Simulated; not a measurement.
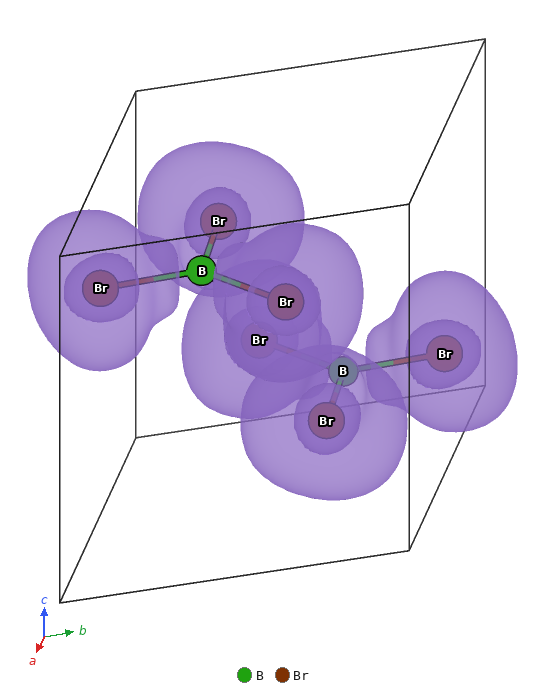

The picture shows: BBr3. Isosurface of the ELF at 0.7 (purple), seen at an oblique angle. Only the valence region is drawn (cores and ρ < 0.01 e/Å³ removed). Sticks mark near contacts.

Space group P6₃/m.

All numbers below come from DFT PBE+D3(BJ), scalar-relativistic, plane waves, PAW.

In a PAW calculation such maps are meaningful between the atoms, not at the nuclei.

Q: Describe the localisation domains.

A: At this value the surface marks out six regions on Br in which the atom's valence shell and bonds are merged, counted in one cell of 8 atoms. Any copies at cell faces, edges or corners count once. Profiles from the grid: B–Br (1.91 Å): the ELF peaks at about 0.90 between the atoms; a polar covalent bond.

Q: Metal or insulator at this level of theory?

A: It is gapped, with a Kohn–Sham gap of 3.6 eV on the k-point mesh, an upper bound to the gap of this method.

Timing: the PBE+D3(BJ) cell relaxation behind this (8 atoms in its input) took 19 s of wall time on 2 threads of Arm Neoverse V2, with a peak memory of 0.55 GiB. The host was shared, so the time is rough. The program was a development build.
